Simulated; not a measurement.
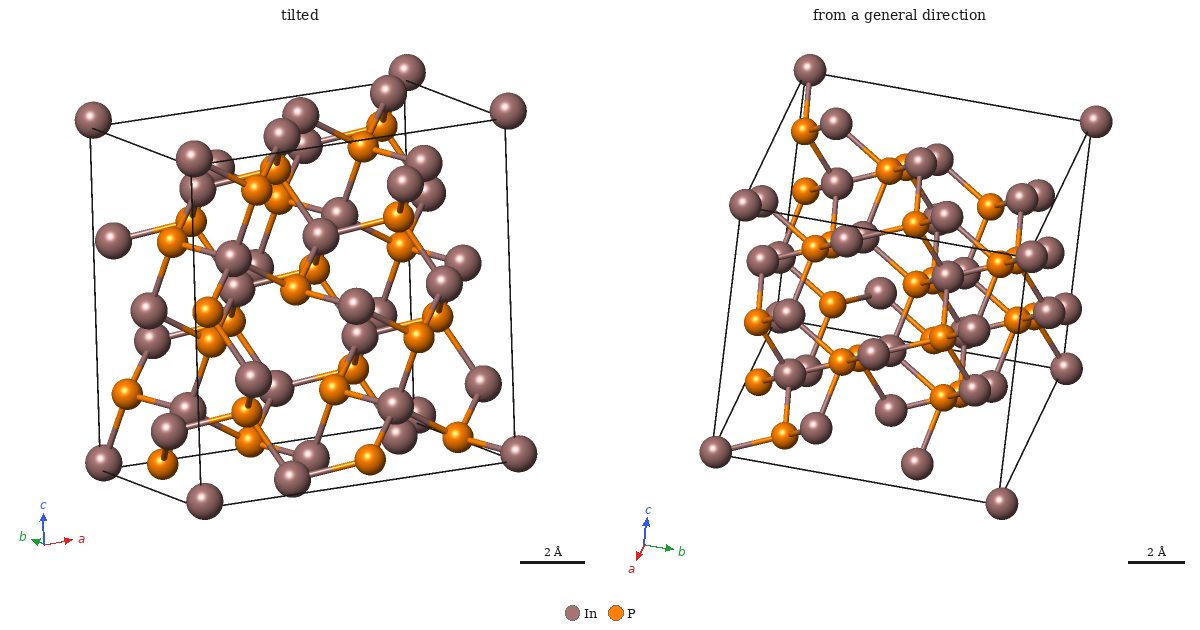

The structure above is drawn in ball-and-stick style and viewed slightly off an axis and from a general direction. The lines enclose the supercell; boundary atoms appear with their images. The host is InP, in a cell of 48 sites, and the cell is neutral.

Q: Where does the cell differ from the host, and how?

A: An indium vacancy. Around the empty site lie four P at about 2.6 Å.

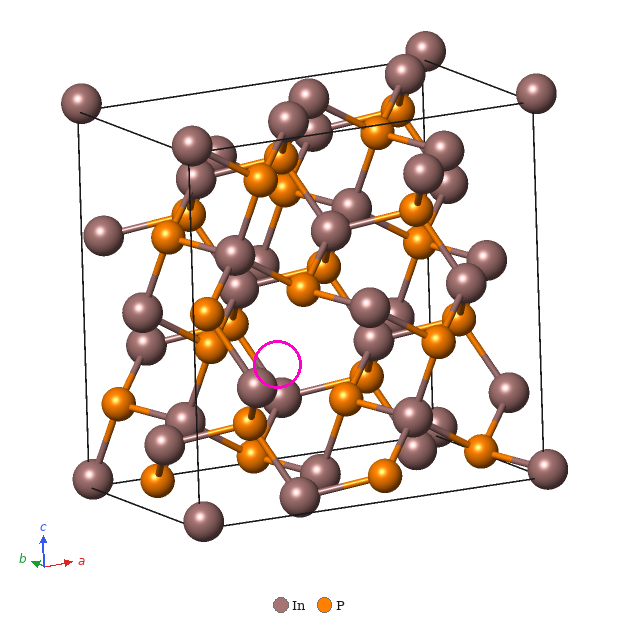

The same cell with a ring at the defect's site.

It goes back to a structure listed in the Materials Project, repeated into a supercell with a point defect put in. Earlier steps of the study may have refined or changed the cell and positions. It was set up as input for a calculation with the program.

The PBE relaxation behind this (47 atoms in its input) was stopped at its time limit after 9.9 min of wall time on 4 threads of Arm Neoverse V1, with a peak memory of 4.5 GiB. The machine was shared, so the time is rough. The program was a development build.
